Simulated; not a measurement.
# CdSiP2: what the fields show

Input

```
crystal:
  lattice:
    - [-2.8622470355, 2.8622470355, 5.2898076032]
    - [2.8622470355, -2.8622470355, 5.2898076032]
    - [2.8622470355, 2.8622470355, -5.2898076032]
  atoms:
    - { symbol: Cd, position: [0.75, 0.25, 0.5] }
    - { symbol: Cd, position: [0.0, 0.0, 0.0] }
    - { symbol: Si, position: [0.5, 0.5, 0.0] }
    - { symbol: Si, position: [0.25, 0.75, 0.5] }
    - { symbol: P, position: [0.875, 0.8293962032, 0.4543962032] }
    - { symbol: P, position: [0.1706037968, 0.625, 0.0456037968] }
    - { symbol: P, position: [0.375, 0.4206037968, 0.5456037968] }
    - { symbol: P, position: [0.5793962032, 0.125, 0.9543962032] }
basis:
  ecutwfc: 420
kpoints:
  mp_grid: { grid: [8, 8, 8] }
hamiltonian:
  xc: pbesol
scf:
  occupations: { method: gaussian, width: 0.02 }
output:
  forces: true
  stress: true
  eigenvalues: true
  write_density: true
  write_potential: true
  elf: true
  volumetric_format: npy
relax:
  adjacent_minimum: "off"
  f_tol: 0.005
  max_steps: 50
  cell: { stress_tol: 0.05 }
```

Command:

```sh
dft run input.yaml --threads 4 --pin off --max-ram 10240MiB --backend cpu --events-out ev --progress --plain --runs-dir out
```

Below, planes, directions and counts refer to the conventional cell (a = 5.64 Å, b = 5.64 Å, c = 10.50 Å, α = 90.00°, β = 90.00°, γ = 90.00°).

The fields are those of the run's last geometry, not of the input's.

Space group I-42d; a cell that goes back to a database of computed crystals (as listed there, or changed since), not necessarily the ambient phase.

Method: DFT PBEsol, scalar-relativistic, plane waves, PAW.

The density is the valence pseudo-density of a PAW calculation; it isn't the true density close to the nuclei.

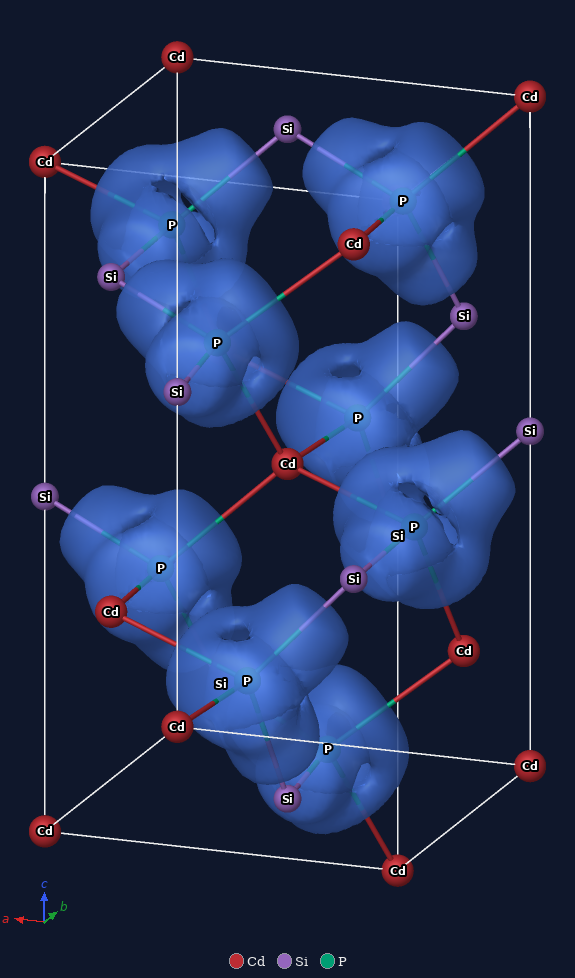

Figure 1. Isosurface of the ELF at 0.7 (blue), seen at an oblique angle. Core shells and regions of very low density are left out. Sticks mark near contacts.

Q: Identify the bonds, lone pairs and shells in this picture.

A: At this value the surface marks out eight regions on P in which the atom's valence shell and bonds are merged, counted in one cell of 16 atoms. Regions shared between cells count once. Along the contacts the grid gives the following. Si–P (2.25 Å): the ELF peaks at about 0.95 between the atoms, as expected for localised, covalent bonding. Cd–P (2.54 Å): the ELF peaks at about 0.90 in the valence shell of P, 0.8 Å from its nucleus, and is about 0.40 at the midpoint.

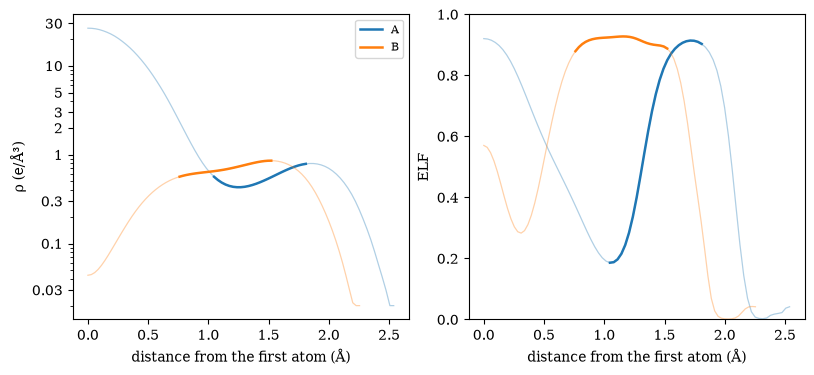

Figure 2. Valence electron density and ELF along straight lines between neighbouring atoms. Thin, pale parts lie inside the atomic spheres.

Q: Which curve belongs to which contact (Cd–P and Si–P)? The first atom named is at distance zero.

A: Curve A: Cd–P (2.54 Å): the density is about 0.43 e/Å³ at the midpoint; the ELF peaks at about 0.90 in the valence shell of P, 0.8 Å from its nucleus, and is about 0.40 at the midpoint. Curve B: Si–P (2.25 Å): the density is about 0.68 e/Å³ at the midpoint; the ELF peaks at about 0.95 between the atoms (a covalent bond).

Q: Does the calculation give a band gap?

A: It is gapped, with a Kohn–Sham gap of 1.2 eV on the k-point mesh, an upper bound to the gap of this method.

Timing: the PBEsol cell relaxation behind this (8 atoms in its input) needed 1.7 min of wall time on 4 threads of Intel Xeon at 2.5 GHz (Skylake/Cascade Lake), with a peak memory of 0.76 GiB. The host was shared with other jobs. The program was a development build.
